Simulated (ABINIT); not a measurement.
# CrN (F-43m) in ABINIT: notebook

One crystal, CrN, is run at these levels: LDA, PBEsol+U; tasks: optical spectrum, Hubbard U by linear response.

Program: ABINIT 10.8.3 (patched build). These are calculated values, not measurements. Logs are shortened: lines on timing, memory, paths and dates and some standing lists are left out, and cuts for length are marked. The log counts tension as positive stress, the text compression.

### Step 1. The crystal as given

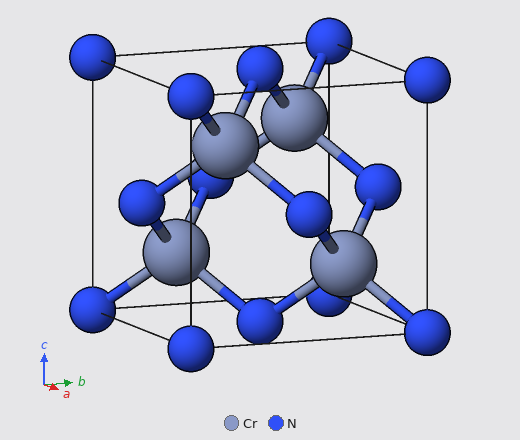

The structure, seen slightly off an axis (chromium light blue, nitrogen blue).

The cell comes from a database or a generator and needn't be the stable form of this composition.

### Step 2. Optical spectrum, LDA, collinear spin, ferromagnetic start

Input file run.abi:

```
# Datasets
ndtset 3

# Pseudopotentials
pp_dirpath "./"
pseudos "Cr.upf, N.upf"

# Structure
acell 3*1.0 Angstrom
rprim
     0.0000000000     2.1998582200     2.1998582200
     2.1998582200     0.0000000000     2.1998582200
     2.1998582200     2.1998582200     0.0000000000
ntypat 2
znucl 24 7
natom 2
typat 1 2
xred
            3/4            3/4            3/4
            0.0            0.0            0.0

# Plane-wave basis
ecut 40.0

# k points
ngkpt 6 6 6
nshiftk 4
shiftk
     0.5000000000     0.5000000000     0.5000000000
     0.5000000000     0.0000000000     0.0000000000
     0.0000000000     0.5000000000     0.0000000000
     0.0000000000     0.0000000000     0.5000000000
istwfk *1

# Exchange and correlation
ixc 7

# Bands and occupations
occopt 3
tsmear 0.00183747

# Spin
nsppol 2
spinat
     0.0000000000     0.0000000000     3.0000000000
     0.0000000000     0.0000000000     0.0000000000

# SCF cycle
nstep 80

# Output
iomode 3
prteig 0
prtebands 0

# Dataset 1: ground state
nband1 15
tolvrs1 1.0e-12
prtden1 1
prtwf1 0
kptopt1 1

# Dataset 2: empty bands at fixed density
iscf2 -3
getden2 1
nband2 22
nbdbuf2 4
tolwfr2 1.0e-12
nstep2 120
prtden2 0
kptopt2 1

# Dataset 3: wave functions and velocity matrix elements in the full zone
optdriver3 8
wfk_task3 "wfk_optics_fullbz"
getwfk3 2
nband3 18
kptopt3 1
prtevk3 1
inclvkb3 2
```

Input file optic.abi:

```
&FILES
 ddkfile_1 = 'runo_DS3_1_EVK.nc',
 ddkfile_2 = 'runo_DS3_2_EVK.nc',
 ddkfile_3 = 'runo_DS3_3_EVK.nc',
 wfkfile = 'runo_DS3_WFK.nc'
/
&PARAMETERS
 broadening = 0.007350,
 domega = 0.002,
 maxomega = 0.8,
 scissor = 0.000000,
 tolerance = 0.002
/
&COMPUTATIONS
 num_lin_comp = 1,
 lin_comp = 11,
 num_nonlin_comp = 0
/
```

Potentials or basis: PseudoDojo NC SR LDA v0.4.1 standard.

Started as:

```
$ abinit run.abi > log 2>&1
$ optic optic.abi > optic.log 2>&1
```

run.abo:

```text
.Version 10.8.3 of ABINIT
 DATASET    1 : space group F-4 3 m (#216); Bravais cF (face-center cubic)
================================================================================
 Values of the parameters that define the memory need for DATASET  1.
     intxc =       0    ionmov =       0      iscf =       7    lmnmax =       6
     lnmax =       6     mgfft =      36  mpssoang =       3    mqgrid =    3001
     natom =       2  nloc_mem =       1    nspden =       2   nspinor =       1
    nsppol =       2      nsym =      24    n1xccc =    2501    ntypat =       2
    occopt =       3   xclevel =       1
       mpw =        1762          nfft =       46656          nkpt =          28
================================================================================
================================================================================
[... 13 lines left out ...]
 DATASET    3 : space group F-4 3 m (#216); Bravais cF (face-center cubic)
================================================================================
 Values of the parameters that define the memory need for DATASET  3.
     intxc =       0    ionmov =       0      iscf =       7    lmnmax =       6
     lnmax =       6     mgfft =      36  mpssoang =       3    mqgrid =    3001
     natom =       2  nloc_mem =       1    nspden =       2   nspinor =       1
    nsppol =       2      nsym =      24    n1xccc =    2501    ntypat =       2
    occopt =       3   xclevel =       1
       mpw =        1762          nfft =       46656          nkpt =          28
================================================================================
================================================================================

--------------------------------------------------------------------------------
------------- Echo of variables that govern the present computation ------------
--------------------------------------------------------------------------------
 -outvars: echo values of preprocessed input variables --------
            acell      1.8897261259E+00  1.8897261259E+00  1.8897261259E+00 Bohr
              amu      5.19961000E+01  1.40067400E+01
             ecut      4.00000000E+01 Hartree
           getden1          0
           getden2          1
           getden3          0
           getwfk1          0
           getwfk2          0
           getwfk3          2
             iscf1          7
             iscf2         -3
             iscf3          7
              ixc           7
           jdtset        1    2    3
         kptrlatt        6   -6    6     -6    6    6     -6   -6    6
          kptrlen      4.98855546E+01
            natom           2
            nband1         15
            nband2         22
            nband3         18
           nbdbuf1          0
           nbdbuf2          4
           nbdbuf3          0
           ndtset           3
            ngfft          36      36      36
             nkpt          28
           nspden           2
           nsppol           2
            nstep1         80
            nstep2        120
            nstep3         80
             nsym          24
           ntypat           2
           occopt           3
        optdriver1          0
        optdriver2          0
        optdriver3          8
           prtden1          1
           prtden2          0
           prtden3          1
        prtebands           0
           prteig           0
           prtevk1          0
           prtevk2          0
           prtevk3          1
            prtwf1          0
            prtwf2          1
            prtwf3          1
            rprim      0.0000000000E+00  2.1998582200E+00  2.1998582200E+00
                       2.1998582200E+00  0.0000000000E+00  2.1998582200E+00
                       2.1998582200E+00  2.1998582200E+00  0.0000000000E+00
           shiftk      5.00000000E-01  5.00000000E-01  5.00000000E-01
          spgroup         216
           spinat      0.0000000000E+00  0.0000000000E+00  3.0000000000E+00
                       0.0000000000E+00  0.0000000000E+00  0.0000000000E+00
           tolvrs1     1.00000000E-12
           tolvrs2     0.00000000E+00
           tolvrs3     0.00000000E+00
           tolwfr1     0.00000000E+00
           tolwfr2     1.00000000E-12
[... 274 lines left out ...]
lattice_lengths: [   5.87907,    5.87907,    5.87907, ]
lattice_angles: [ 60.000,  60.000,  60.000, ] # degrees, (23, 13, 12)
lattice_volume:   1.4368475E+02
convergence: {deltae:  0.000E+00, res2:  0.000E+00, residm:  9.989E-13, diffor:  0.000E+00, }
etotal    :  -9.93413541E+01
entropy   :   0.00000000E+00
fermie    :   3.38356476E-01
cartesian_stress_tensor: null
pressure_GPa: null
xred      :
- [  7.5000E-01,   7.5000E-01,   7.5000E-01, Cr]
- [  0.0000E+00,   0.0000E+00,   0.0000E+00,  N]
cartesian_forces: null
force_length_stats: {min: null, max: null, mean: null, }
...

 Integrated electronic and magnetization densities in atomic spheres:
 ------------------------------------------------------------------------------------------------------------
 Radius=ratsph(iatom), smearing ratsm=  0.0000. Diff(up-dn)=approximate z local magnetic moment.
    Atom    Radius    up_density   dn_density  Total(up+dn)  Diff(up-dn)
    1 Cr   2.00000     6.814787     5.064097     11.878884     1.750689
    2  N   2.00000     2.605967     2.668323      5.274290    -0.062357
 ------------------------------------------------------------------------------------------------------------
  Sum:                 9.420753     7.732421     17.153174     1.688332
 Total magnetization (from the atomic spheres):                1.688332
 Total magnetization (exact up - dn):                          1.837285

================================================================================

 ----iterations are completed or convergence reached----

 Mean square residual over all n,k,spin=   42.392E-14; max=  99.892E-14
 reduced coordinates (array xred) for    2 atoms
       0.750000000000      0.750000000000      0.750000000000
       0.000000000000      0.000000000000      0.000000000000

 cartesian coordinates (angstrom) at end:
    1      3.29978733000000     3.29978733000000     3.29978733000000
    2      0.00000000000000     0.00000000000000     0.00000000000000
 length scales=  1.889726125908  1.889726125908  1.889726125908 bohr
              =  1.000000000000  1.000000000000  1.000000000000 angstroms
 Eigenvalues (hartree) for nkpt=  28  k points, SPIN UP:
 kpt#   1, nband= 22, wtk=  0.02778, kpt= -0.0833 -0.1667  0.0000 (reduced coord)
  -2.32157   -1.28182   -1.28094   -1.28087   -0.25084    0.11341    0.13430    0.13484
   0.28345    0.29425    0.45030    0.47196    0.47410    0.48998    0.82327    0.88728
   0.89903    0.99445    1.10956    1.12947    1.21611    1.24250
      occupation numbers for kpt#   1
   1.00000    1.00000    1.00000    1.00000    1.00000    1.00000    1.00000    1.00000
   1.00000    1.00000    0.00000    0.00000    0.00000    0.00000    0.00000    0.00000
   0.00000    0.00000    0.00000    0.00000    0.00000    0.00000
 prteigrs : prtvol=0 or 1, do not print more k-points.

 Eigenvalues (hartree) for nkpt=  28  k points, SPIN DOWN:
 kpt#   1, nband= 22, wtk=  0.02778, kpt= -0.0833 -0.1667  0.0000 (reduced coord)
  -2.24960   -1.21016   -1.20915   -1.20907   -0.24936    0.13047    0.15269    0.15312
   0.35494    0.37002    0.47403    0.50504    0.50841    0.51813    0.83969    0.90580
   0.91943    1.01739    1.12713    1.15228    1.23183    1.26569
      occupation numbers for kpt#   1
   1.00000    1.00000    1.00000    1.00000    1.00000    1.00000    1.00000    1.00000
   0.00012    0.00000    0.00000    0.00000    0.00000    0.00000    0.00000    0.00000
   0.00000    0.00000    0.00000    0.00000    0.00000    0.00000
 prteigrs : prtvol=0 or 1, do not print more k-points.

--- !EnergyTerms
iteration_state     : {dtset: 2, }
comment             : Components of total free energy in Hartree
kinetic             :  4.55178335468399E+01
hartree             :  2.46049226118512E+01
xc                  : -1.60675253042275E+01
Ewald energy        : -6.76864613073325E+01
psp_core            :  2.99452054913108E+00
local_psp           : -8.09561026786566E+01
non_local_psp       : -7.74815691603860E+00
internal            : -9.93409694984331E+01
'-kT*entropy'       : -3.84813472381432E-04
total_energy        : -9.93413543119054E+01
...

--- !EnergyTermsDC
iteration_state     : {dtset: 2, }
comment             : '"Double-counting" decomposition of free energy'
band_energy         : -1.07162544163599E+01
Ewald energy        : -6.76864613073325E+01
psp_core            :  2.99452054913108E+00
xc_dc               : -2.39327741319277E+01
internal            : -9.93409693064891E+01
'-kT*entropy'       : -3.84813472381432E-04
total_energy_dc     : -9.93413541199615E+01
...

================================================================================
== DATASET  3 ==================================================================

--- !DatasetInfo
iteration_state: {dtset: 3, }
dimensions: {natom: 2, nkpt: 28, mband: 18, nsppol: 2, nspinor: 1, nspden: 2, mpw: 1762, }
cutoff_energies: {ecut:  40.0, pawecutdg:  -1.0, }
electrons: {nelect:   1.90000000E+01, charge:   0.00000000E+00, occopt:   3.00000000E+00, tsmear:   1.83747000E-03, }
meta: {optdriver: 8, wfk_task: 7, }
...

 mkfilename : getwfk/=0, take file _WFK from output of DATASET   2.

 Exchange-correlation functional for the present dataset will be:
  LDA: Perdew-Wang 92 LSD fit to Ceperley-Alder data - ixc=7
  J.P.Perdew and Y.Wang, PRB 45, 13244 (1992)

--------------------------------------------------------------------------------

 Computation of velocity matrix elements (DDK)

 Parameters extracted from the Abinit header:
    ecut:     40.0
    nkpt:    864
    mband:   22
    nsppol:  2
    nspinor: 1
    useylm:  0
    inclvkb: 2
    bmin: 1, bmax: 22
    Computing diagonal and off-diagonal matrix elements
    Between band index bmin: 1, bmax: 22

== END DATASET(S) ==============================================================
================================================================================

 -outvars: echo values of variables after computation  --------
            acell      1.8897261259E+00  1.8897261259E+00  1.8897261259E+00 Bohr
           etotal1    -9.9341354120E+01
           etotal2    -9.9341354120E+01
           etotal3     0.0000000000E+00
            fcart1    -1.2650730838E-31 -1.2650730838E-31  3.7952192513E-31
                       1.2650730838E-31  1.2650730838E-31 -3.7952192513E-31
            fcart3     0.0000000000E+00  0.0000000000E+00  0.0000000000E+00
                       0.0000000000E+00  0.0000000000E+00  0.0000000000E+00
            rprim      0.0000000000E+00  2.1998582200E+00  2.1998582200E+00
                       2.1998582200E+00  0.0000000000E+00  2.1998582200E+00
                       2.1998582200E+00  2.1998582200E+00  0.0000000000E+00
           strten1     5.8004364786E-04  5.8004364786E-04  5.8004364786E-04
                       0.0000000000E+00  0.0000000000E+00  0.0000000000E+00
           strten3     0.0000000000E+00  0.0000000000E+00  0.0000000000E+00
                       0.0000000000E+00  0.0000000000E+00  0.0000000000E+00
           xangst      3.2997873300E+00  3.2997873300E+00  3.2997873300E+00
                       0.0000000000E+00  0.0000000000E+00  0.0000000000E+00
             xred      7.5000000000E-01  7.5000000000E-01  7.5000000000E-01
                       0.0000000000E+00  0.0000000000E+00  0.0000000000E+00
 Calculation completed.
```

It took 2.8 min on 1 thread of Arm Neoverse V1, shared host; peak memory 1.2 GiB.

Results:

```
Free energy  : -2703.2160 eV
Net moment   : 1.84 μB per cell
Site moments : Cr +1.75; N -0.06 μB
```

Dielectric function (mean over the directions given):
| energy (eV) | real part | imaginary part |
| --- | --- | --- |
| 0.33 | 43.97 | 8.67 |
| 1.31 | 5.38 | 28.11 |
| 2.29 | -0.94 | 15.57 |
| 3.37 | -0.84 | 9.14 |
| 4.35 | 1.33 | 5.91 |
| 5.44 | 1.47 | 7.55 |
| 6.42 | -0.59 | 5.47 |
| 7.51 | -0.77 | 5.13 |
| 8.49 | -1.17 | 3.90 |
| 9.58 | -0.60 | 1.69 |
| 10.56 | 0.26 | 1.44 |
| 11.65 | 0.94 | 2.02 |
| 12.63 | 0.70 | 2.24 |
| 13.71 | -0.08 | 1.43 |
| 14.69 | 0.88 | 1.77 |
| 15.78 | 0.12 | 2.16 |
| 16.76 | -0.31 | 1.47 |
| 17.85 | 0.21 | 1.57 |
| 18.83 | -0.21 | 1.28 |
| 19.92 | 0.09 | 1.29 |

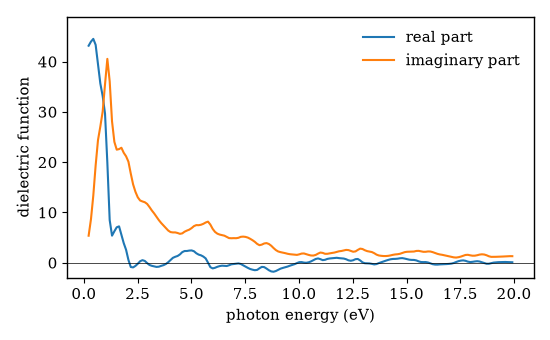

The dielectric function.

Caveat: the cutoff is too short for stress, so the log's stress isn't used; the intraband (Drude) term is left out; spectra need much finer meshes, so this one isn't converged; independent-particle spectra lack excitons; only a ferromagnetic start was run, and an antiferromagnetic order may lie lower in energy.

[end of part 1 of 2]
